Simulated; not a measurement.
## Geometry relaxation of Sb2O3 (part 3 of 3)

Sb2O3 (Pccn, 20 atoms in the cell); DFT PBEsol, scalar-relativistic, plane waves, PAW, no spin polarisation; cutoff 420 eV, 6×4×6 k-mesh, Gaussian smearing of 0.02 eV. The structure derives from an entry of the Crystallography Open Database.

Trajectory as extended XYZ (Å, eV, eV/Å), 5 of the 7 frames kept, from step=1 to step=7:
```
20
Lattice="4.9292 0.0000 0.0000 0.0000 12.3068 0.0000 0.0000 0.0000 5.3991" Properties=species:S:1:pos:R:3:forces:R:3 step=1 energy=-57990.87009 pressure_GPa=0.02
Sb    0.1925    1.5645    0.9710    0.0093   0.0188  -0.0376
Sb    2.2720    4.5889    0.9710   -0.0093  -0.0188  -0.0376
Sb    2.6571   10.7424    1.7286    0.0093  -0.0188   0.0376
Sb    4.7366    7.7179    1.7286   -0.0093   0.0188   0.0376
Sb    4.7366   10.7424    4.4281   -0.0093  -0.0188   0.0376
Sb    2.6571    7.7179    4.4281    0.0093   0.0188   0.0376
Sb    2.2720    1.5645    3.6705   -0.0093   0.0188  -0.0376
Sb    0.1925    4.5889    3.6705    0.0093  -0.0188  -0.0376
O     1.2323    3.0767    5.4301    0.0000   0.0000   0.0341
O     3.6969    9.2301    2.6685    0.0000   0.0000  -0.0341
O     3.6969    9.2301   -0.0310    0.0000   0.0000  -0.0341
O     1.2323    3.0767    2.7306    0.0000   0.0000   0.0341
O     0.7197    0.6953    4.5926   -0.0094   0.0043   0.0004
O     1.7449    5.4582    4.5926    0.0094  -0.0043   0.0004
O     3.1843   11.6116    3.5061   -0.0094  -0.0043  -0.0004
O     4.2095    6.8487    3.5061    0.0094   0.0043  -0.0004
O     4.2095   11.6116    0.8065    0.0094  -0.0043  -0.0004
O     3.1843    6.8487    0.8065   -0.0094   0.0043  -0.0004
O     1.7449    0.6953    1.8930    0.0094   0.0043   0.0004
O     0.7197    5.4582    1.8930   -0.0094  -0.0043   0.0004
20
Lattice="4.9298 0.0000 0.0000 0.0000 12.3392 0.0000 0.0000 0.0000 5.3995" Properties=species:S:1:pos:R:3:forces:R:3 step=3 energy=-57990.86749 pressure_GPa=-0.04 accepted=F
Sb    0.1949    1.5743    0.9596    0.0118  -0.0818   0.0169
Sb    2.2700    4.5953    0.9596   -0.0118   0.0818   0.0169
Sb    2.6599   10.7649    1.7402    0.0118   0.0818  -0.0169
Sb    4.7349    7.7439    1.7402   -0.0118  -0.0818  -0.0169
Sb    4.7349   10.7649    4.4399   -0.0118   0.0818  -0.0169
Sb    2.6599    7.7439    4.4399    0.0118  -0.0818  -0.0169
Sb    2.2700    1.5743    3.6593   -0.0118  -0.0818   0.0169
Sb    0.1949    4.5953    3.6593    0.0118   0.0818   0.0169
O     1.2325    3.0848    5.4269    0.0000   0.0000  -0.0004
O     3.6974    9.2544    2.6724    0.0000   0.0000   0.0004
O     3.6974    9.2544   -0.0274    0.0000   0.0000   0.0004
O     1.2325    3.0848    2.7271    0.0000   0.0000  -0.0004
O     0.7150    0.7041    4.5851    0.0234   0.0067  -0.0232
O     1.7499    5.4655    4.5851   -0.0234  -0.0067  -0.0232
O     3.1799   11.6351    3.5141    0.0234  -0.0067   0.0232
O     4.2148    6.8737    3.5141   -0.0234   0.0067   0.0232
O     4.2148   11.6351    0.8144   -0.0234  -0.0067   0.0232
O     3.1799    6.8737    0.8144    0.0234   0.0067   0.0232
O     1.7499    0.7041    1.8854   -0.0234   0.0067  -0.0232
O     0.7150    5.4655    1.8854    0.0234  -0.0067  -0.0232
20
Lattice="4.9290 0.0000 0.0000 0.0000 12.3299 0.0000 0.0000 0.0000 5.4002" Properties=species:S:1:pos:R:3:forces:R:3 step=4 energy=-57990.86984 pressure_GPa=0.01
Sb    0.1946    1.5688    0.9607    0.0003  -0.0013  -0.0011
Sb    2.2700    4.5961    0.9607   -0.0003   0.0013  -0.0011
Sb    2.6591   10.7611    1.7394    0.0003   0.0013   0.0011
Sb    4.7345    7.7338    1.7394   -0.0003  -0.0013   0.0011
Sb    4.7345   10.7611    4.4394   -0.0003   0.0013   0.0011
Sb    2.6591    7.7338    4.4394    0.0003  -0.0013   0.0011
Sb    2.2700    1.5688    3.6608   -0.0003  -0.0013  -0.0011
Sb    0.1946    4.5961    3.6608    0.0003   0.0013  -0.0011
O     1.2323    3.0825    5.4275    0.0000   0.0000   0.0105
O     3.6968    9.2474    2.6728    0.0000   0.0000  -0.0105
O     3.6968    9.2474   -0.0273    0.0000   0.0000  -0.0105
O     1.2323    3.0825    2.7274    0.0000   0.0000   0.0105
O     0.7162    0.7000    4.5850   -0.0013   0.0039  -0.0011
O     1.7483    5.4650    4.5850    0.0013  -0.0039  -0.0011
O     3.1808   11.6299    3.5153   -0.0013  -0.0039   0.0011
O     4.2128    6.8650    3.5153    0.0013   0.0039   0.0011
O     4.2128   11.6299    0.8152    0.0013  -0.0039   0.0011
O     3.1808    6.8650    0.8152   -0.0013   0.0039   0.0011
O     1.7483    0.7000    1.8849    0.0013   0.0039  -0.0011
O     0.7162    5.4650    1.8849   -0.0013  -0.0039  -0.0011
20
Lattice="4.9282 0.0000 0.0000 0.0000 12.3305 0.0000 0.0000 0.0000 5.4040" Properties=species:S:1:pos:R:3:forces:R:3 step=5 energy=-57990.86929 pressure_GPa=-0.05
Sb    0.1942    1.5686    0.9616    0.0095  -0.0009  -0.0025
Sb    2.2699    4.5966    0.9616   -0.0095   0.0009  -0.0025
Sb    2.6584   10.7619    1.7405    0.0095   0.0009   0.0025
Sb    4.7340    7.7338    1.7405   -0.0095  -0.0009   0.0025
Sb    4.7340   10.7619    4.4425   -0.0095   0.0009   0.0025
Sb    2.6584    7.7338    4.4425    0.0095  -0.0009   0.0025
Sb    2.2699    1.5686    3.6636   -0.0095  -0.0009  -0.0025
Sb    0.1942    4.5966    3.6636    0.0095   0.0009  -0.0025
O     1.2321    3.0826    5.4338    0.0000   0.0000   0.0076
O     3.6962    9.2478    2.6723    0.0000   0.0000  -0.0076
O     3.6962    9.2478   -0.0297    0.0000   0.0000  -0.0076
O     1.2321    3.0826    2.7318    0.0000   0.0000   0.0076
O     0.7160    0.7006    4.5889    0.0001   0.0027   0.0011
O     1.7481    5.4647    4.5889   -0.0001  -0.0027   0.0011
O     3.1801   11.6299    3.5171    0.0001  -0.0027  -0.0011
O     4.2123    6.8658    3.5171   -0.0001   0.0027  -0.0011
O     4.2123   11.6299    0.8151   -0.0001  -0.0027  -0.0011
O     3.1801    6.8658    0.8151    0.0001   0.0027  -0.0011
O     1.7481    0.7006    1.8869   -0.0001   0.0027   0.0011
O     0.7160    5.4647    1.8869    0.0001  -0.0027   0.0011
20
Lattice="4.9278 0.0000 0.0000 0.0000 12.3319 0.0000 0.0000 0.0000 5.4029" Properties=species:S:1:pos:R:3:forces:R:3 step=7 energy=-57990.87215 pressure_GPa=0.02
Sb    0.1945    1.5687    0.9619   -0.0005  -0.0009   0.0021
Sb    2.2693    4.5972    0.9619    0.0005   0.0009   0.0021
Sb    2.6584   10.7632    1.7395   -0.0005   0.0009  -0.0021
Sb    4.7332    7.7347    1.7395    0.0005  -0.0009  -0.0021
Sb    4.7332   10.7632    4.4410    0.0005   0.0009  -0.0021
Sb    2.6584    7.7347    4.4410   -0.0005  -0.0009  -0.0021
Sb    2.2693    1.5687    3.6634    0.0005  -0.0009   0.0021
Sb    0.1945    4.5972    3.6634   -0.0005   0.0009   0.0021
O     1.2319    3.0830    5.4346    0.0000   0.0000   0.0006
O     3.6958    9.2489    2.6698    0.0000   0.0000  -0.0006
O     3.6958    9.2489   -0.0316    0.0000   0.0000  -0.0006
O     1.2319    3.0830    2.7331    0.0000   0.0000   0.0006
O     0.7153    0.7011    4.5883    0.0013   0.0011  -0.0025
O     1.7486    5.4648    4.5883   -0.0013  -0.0011  -0.0025
O     3.1792   11.6308    3.5161    0.0013  -0.0011   0.0025
O     4.2125    6.8671    3.5161   -0.0013   0.0011   0.0025
O     4.2125   11.6308    0.8146   -0.0013  -0.0011   0.0025
O     3.1792    6.8671    0.8146    0.0013   0.0011   0.0025
O     1.7486    0.7011    1.8869   -0.0013   0.0011  -0.0025
O     0.7153    5.4648    1.8869    0.0013  -0.0011  -0.0025
```

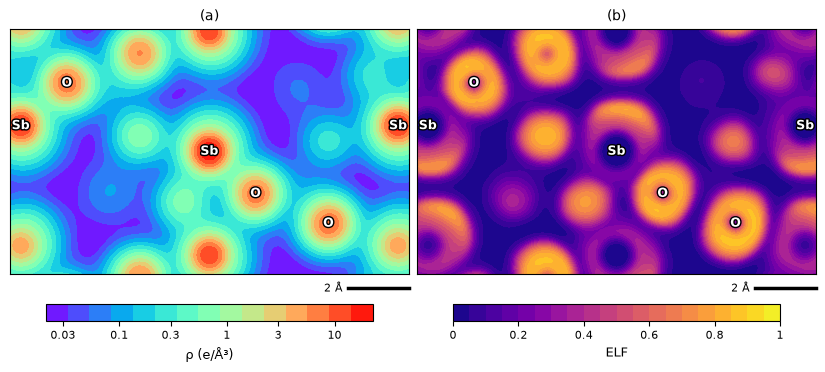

Fig. 1: (a) valence electron density; (b) ELF on the (101) plane of the conventional cell. Atoms in the plane: Sb and O. Sb–O (2.06 Å): ρ is about 0.7 e/Å³ halfway; the ELF is about 0.30 at the midpoint. Away from the nuclei the density in this plane falls to 0.02 e/Å³ at its lowest. In a PAW calculation such maps are meaningful between the atoms, not at the nuclei.

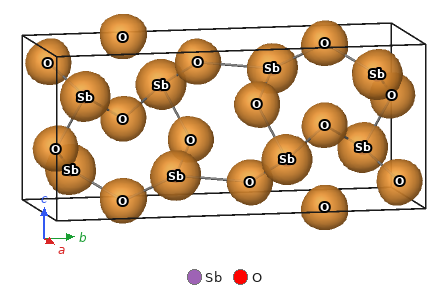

Fig. 2: Isosurface of the valence pseudo-density at 1 e/Å³ (orange), seen slightly off an axis. Sticks mark near contacts. The outline is the cell set on symmetry axes. At this value the density breaks into separate islands; it holds about 70 % of the electrons treated as valence (semicore included). It is pinched off along the Sb–O (2.01 Å) and Sb–O (2.06 Å) contacts. On the grid the lowest density along these lines, outside the cores, is 0.78 e/Å³ (Sb–O, 2.01 Å) and 0.7 e/Å³ (Sb–O, 2.06 Å).

The run was set up as follows.

Input file:
```yaml
crystal:
  lattice:
    - [4.929156918, 0.0, 0.0]
    - [0.0, 12.3068423041, 0.0]
    - [0.0, 0.0, 5.399089885]
  atoms:
    - { symbol: Sb, position: [0.0390617868, 0.1271234967, 0.1798395032] }
    - { symbol: Sb, position: [0.4609382132, 0.3728765033, 0.1798395032] }
    - { symbol: Sb, position: [0.5390617868, 0.8728765033, 0.3201604968] }
    - { symbol: Sb, position: [0.9609382132, 0.6271234967, 0.3201604968] }
    - { symbol: Sb, position: [0.9609382132, 0.8728765033, 0.8201604968] }
    - { symbol: Sb, position: [0.5390617868, 0.6271234967, 0.8201604968] }
    - { symbol: Sb, position: [0.4609382132, 0.1271234967, 0.6798395032] }
    - { symbol: Sb, position: [0.0390617868, 0.3728765033, 0.6798395032] }
    - { symbol: O, position: [0.25, 0.25, 1.0057444284] }
    - { symbol: O, position: [0.75, 0.75, 0.4942555716] }
    - { symbol: O, position: [0.75, 0.75, -0.0057444284] }
    - { symbol: O, position: [0.25, 0.25, 0.5057444284] }
    - { symbol: O, position: [0.146003364, 0.0564936391, 0.8506185105] }
    - { symbol: O, position: [0.353996636, 0.4435063609, 0.8506185105] }
    - { symbol: O, position: [0.646003364, 0.9435063609, 0.6493814895] }
    - { symbol: O, position: [0.853996636, 0.5564936391, 0.6493814895] }
    - { symbol: O, position: [0.853996636, 0.9435063609, 0.1493814895] }
    - { symbol: O, position: [0.646003364, 0.5564936391, 0.1493814895] }
    - { symbol: O, position: [0.353996636, 0.0564936391, 0.3506185105] }
    - { symbol: O, position: [0.146003364, 0.4435063609, 0.3506185105] }
basis:
  ecutwfc: 420
kpoints:
  mp_grid: { grid: [6, 4, 6] }
hamiltonian:
  xc: pbesol
scf:
  occupations: { method: gaussian, width: 0.02 }
output:
  forces: true
  stress: true
  eigenvalues: true
  write_density: true
  write_potential: true
  elf: true
  volumetric_format: npy
relax:
  adjacent_minimum: "off"
  f_tol: 0.005
  max_steps: 80
  cell: { stress_tol: 0.05 }
```

Launched with:
```bash
dft run input.yaml --threads 8 --pin off --max-ram 22528MiB --backend cpu --events-out ev --progress --plain --runs-dir out
```

Results in brief:

```tsv
quantity	value
outcome	converged
space group (tolerance 0.01 Å)	Pccn (56)
electrons treated	192
free energy	−57990.8722 eV
Fermi energy	9.091 eV
gap on the k-point mesh	1.97 eV
pressure	0.02 GPa
final volume	328.33 Å³
largest force (length of the vector) at the end	0.003 eV/Å
final cell	a = 4.928 Å, b = 12.332 Å, c = 5.403 Å, α = 90.00°, β = 90.00°, γ = 90.00°
hardware	8 threads of Intel Xeon @ 2.70GHz, 189 GiB of memory available, shared host
wall time	3.5 min (CPU time 26 min)
peak memory	2.6 GiB
```
